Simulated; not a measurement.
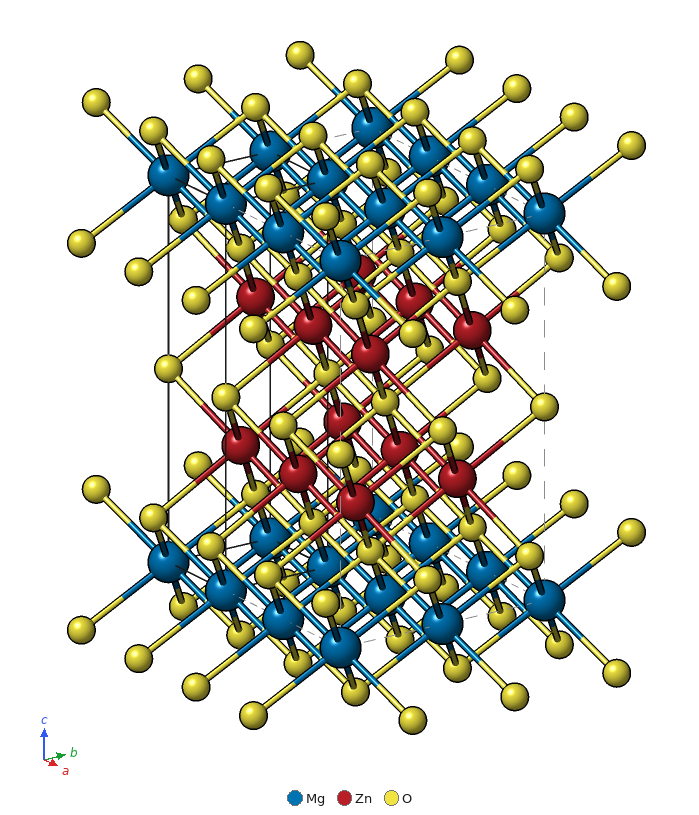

Crystal structure, ball-and-stick style, seen slightly off an axis. The picture spans 3×2×1 cells, one conventional unit cell being drawn with solid lines. A few atoms beyond the faces are included. Cell: a = 2.953 Å, b = 2.953 Å, c = 7.209 Å, α = 90.00°, β = 90.00°, γ = 120.00°.

Caption:

- The compound is MgZn$_{2}$O$_{3}$.
- Space group P-3m1 (No. 164), lattice primitive hexagonal.
- With Z = 1, the cell contains 1 Mg, 2 Zn, 3 O.
- Mg is linked to six O in an octahedral arrangement at about 2.1 Å. Zn bonds to six O in an octahedral arrangement at about 2.1 Å. O takes two kinds of site: 2d with three Mg and three Zn in an octahedral arrangement (about 2.1 Å to Mg, 2.1 Å to Zn); 1b with six Zn in an octahedral arrangement at about 2.1 Å.
- The bonds build a three-dimensional framework.

The cell started as a structure listed in the Materials Project. The cell was then strained or its atoms displaced on purpose. It was relaxed at fixed volume with DFT PBE, scalar-relativistic, plane waves, PAW.

At this level of theory the cell isn't at rest (compressed, at 18 GPa), so its distances can differ from those at equilibrium, the more so the softer the solid.

Run time: the PBE fixed-volume relaxation behind this (6 atoms in its input) took 22 s on one thread (processor not recorded). The program was a development build.
